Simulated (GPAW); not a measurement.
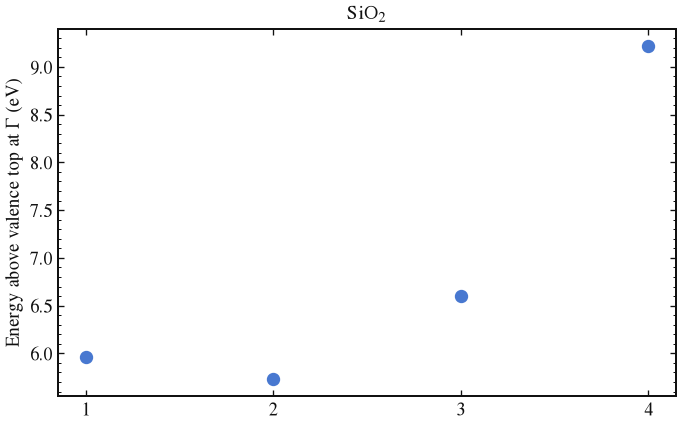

Lowest conduction level at Γ, counted from the valence-band top at Γ, by several methods on one cell of SiO₂, space group I-42d, 6 atoms in the primitive cell; a = 4.955 Å, c = 7.311 Å (tetragonal axes). All runs are without spin-orbit coupling and carry no moments. The cell is at 7 GPa in PBE.

> Which column is which method? They are LDA, r2SCAN, PBE and TB-mBJ.

1 is PBE; 2 is LDA; 3 is r2SCAN; 4 is TB-mBJ.

| method | program | Γ (eV) |
| --- | --- | --- |
| LDA | GPAW | 5.73 |
| PBE | GPAW | 5.96 |
| r2SCAN | GPAW | 6.60 |
| TB-mBJ | GPAW | 9.22 |

Settings. LDA: the program's PAW data sets (release 1.2.1) made for this functional, 5×5×5 k mesh, 800 eV cutoff, Fermi-Dirac smearing of 0.05 eV (GPAW). PBE: GPAW PAW data sets (gpaw-data 1.2.1), 8×8×8 k mesh, 800 eV cutoff, Fermi-Dirac smearing of 0.05 eV (GPAW 26.7.0). r2SCAN: GPAW PAW data sets (gpaw-data 1.2.1), 5×5×5 k mesh, 800 eV cutoff, Fermi-Dirac smearing of 0.05 eV (GPAW). TB-mBJ: GPAW PAW data sets for LDA (gpaw-data 1.2.1), 6×6×6 k mesh, 800 eV cutoff, Fermi-Dirac smearing of 0.05 eV (GPAW).

The usual form of SiO2 is α-quartz. LDA, GGA and most meta-GGA functionals understate gaps. r2SCAN and TB-mBJ: the PAW data sets were made with another functional. TB-mBJ: this is a model potential built to give gaps, with no total energy.

Wall times with 6 atoms in the input: LDA band structure, 3.1 min; PBE single point, 4.4 min; r2SCAN band structure, 11 min; TB-mBJ single point, 18 min. They ran on one thread of various Arm Neoverse and Intel Xeon processors. The times give a sense of scale, and aren't a controlled comparison. The hosts were shared with other jobs.
